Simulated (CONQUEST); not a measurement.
## A series of single points on HfTe₂

System: HfTe₂ (P-3m1, 6 atoms in the cell).
Method: Kohn-Sham DFT of a periodic cell, PBEsol, PseudoDojo NC PBEsol, no spin polarisation (CONQUEST 1.3).

The 7 runs differ only in the geometry, by an even scaling of the cell at fixed fractional positions. The structure derives from a Materials Project entry.

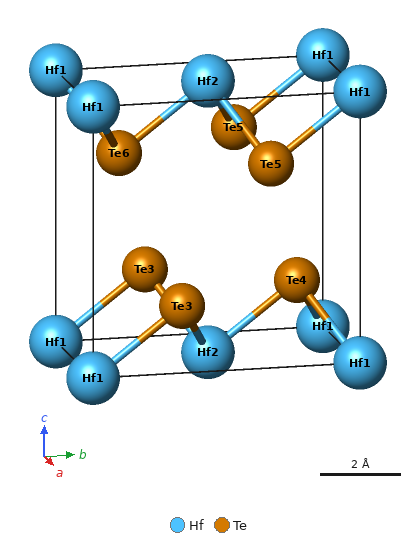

Figure 1. The structure of run 4 (ball-and-stick view of the cell of the calculation, seen slightly off an axis; atoms are numbered from 1 in the order of the input).

**Input of run 4**
```
IO.Title HfTe2
IO.Coordinates coords.dat
IO.FractionalAtomicCoords T
IO.Iprint 2
IO.Iprint_init 1
General.NumberOfSpecies 2
General.PseudopotentialType hamann
AtomMove.TypeOfRun static
AtomMove.FullStress T
Grid.PointsAlongX 40
Grid.PointsAlongY 72
Grid.PointsAlongZ 72
DM.SolutionMethod diagon
Diag.MPMesh T
Diag.GammaCentred T
Diag.MPMeshX 7
Diag.MPMeshY 4
Diag.MPMeshZ 4
Diag.kT 0.00183747
minE.SCTolerance 1e-6
SC.MaxIters 100
IO.AtomChargeOutput T
%block ChemicalSpeciesLabel
1 178.490 Hf
2 127.600 Te
%endblock
```

Command:
```bash
OMP_NUM_THREADS=1 Conquest
```

Lattice vectors (Å) and fractional positions of run 4:
```
   3.992400    0.000000    0.000000
   0.000000    6.915040    0.000000
   0.000000    0.000000    7.032363
Hf  0.000000  0.000000  0.000000
Hf  0.500000  0.500000  0.000000
Te  0.000000  0.333333  0.247301
Te  0.500000  0.833333  0.247301
Te  0.000000  0.666667  0.752699
Te  0.500000  0.166667  0.752699
```

Run 5 has the same physical settings and fractional positions; its lattice vectors (Å) are:
```
   4.018841    0.000000    0.000000
   0.000000    6.960836    0.000000
   0.000000    0.000000    7.078936
```

**Results, with one run withheld**

| run | volume per atom (Å³) | free energy per atom, from the lowest run given (meV) | pressure (GPa) |
| --- | --- | --- | --- |
| 1 | 30.416 | 5.59 | 2.21 |
| 2 | 31.063 | 0.00 | 0.61 |
| 3 | 31.711 | 0.17 | −0.68 |
| 4 | 32.358 | 5.42 | −1.89 |
| 5 | 33.005 | ? | ? |
| 6 | 33.652 | 29.61 | −4.06 |
| 7 | 34.299 | 47.61 | −4.82 |

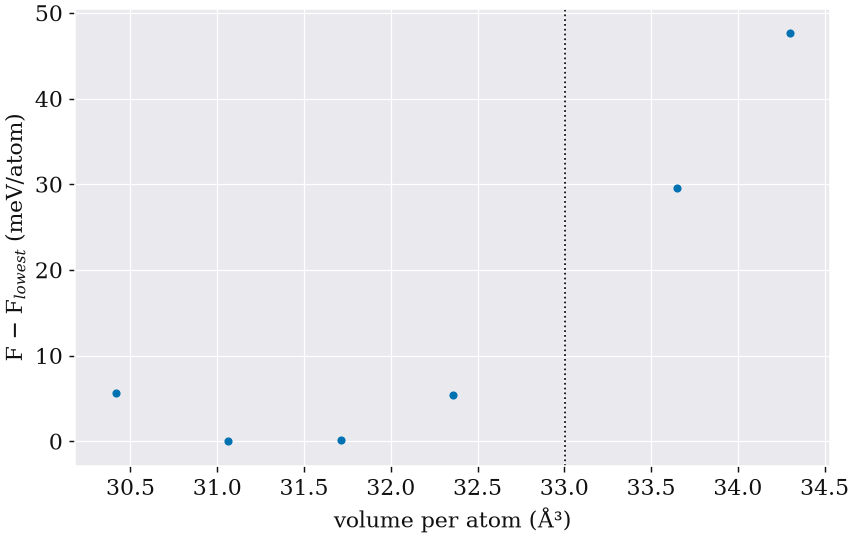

Figure 2. Free energy per atom of the runs given; the dotted line marks run 5.

Fit the runs given and predict run 5.

A cubic polynomial in V^(−2/3) (the Birch–Murnaghan form), fitted to the 6 runs given, misses them by at most 0.03 meV per atom. With x = V^(−2/3) − 0.09880 Å⁻², it reads F = 3.7064 − 4957.9 x + 1.427e+06 x² − 8.7943e+05 x³ (meV per atom). At run 5 it gives 15.41 meV per atom, and the run itself gives 15.28. The slope of the fit gives a pressure −dF/dV of −3.01 GPa there, and the run prints −3.00 GPa. The fit has its minimum at 31.368 Å³ per atom, where V d²F/dV² gives 65.3 GPa. Cell shape and fractional positions are held, so this is the stiffness under even scaling; the relaxed bulk modulus wasn't computed and can be far lower in a crystal of layers, chains or molecules like this one.

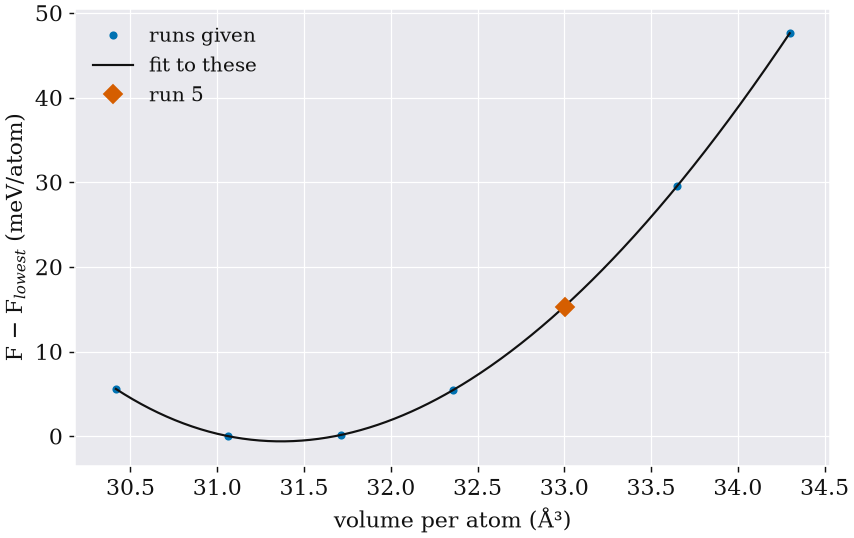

Figure 3. The fit and the withheld run.

**Some lines of the output (run 5)**
```
[...]
          DFT Total Energy                 :      -531.532932799402261 Ha
          Free Energy (E-TS)               :      -531.586743265013752 Ha
          DFT Total Energy                 :      -531.582657953174248 Ha
          Free Energy (E-TS)               :      -531.586058209245721 Ha
          DFT Total Energy                 :      -531.585575638389741 Ha
          Free Energy (E-TS)               :      -531.586050125912266 Ha
          DFT Total Energy                 :      -531.585581481568624 Ha
          Free Energy (E-TS)               :      -531.586049474114020 Ha
          DFT Total Energy                 :      -531.585581229640979 Ha
          Free Energy (E-TS)               :      -531.586049651495955 Ha
          DFT Total Energy                 :      -531.585581430238790 Ha
      | Free Energy as E-TS      =      -531.586049651495955 Ha
      |* DFT total energy        =      -531.585581430238790 Ha
    force: Average pressure:     -3.00156053 GPa
```

Notes: Spin–orbit coupling is left out, which matters for Hf. With a small basis of atomic orbitals these values can differ much from converged plane-wave results.

Timing: 7 timed runs behind this (PBEsol equation of state) took 78 to 92 s of wall time each (median 86 s), on one thread of Intel Xeon Platinum 8488C (Sapphire Rapids). The hosts were shared with other jobs, which can slow a run.
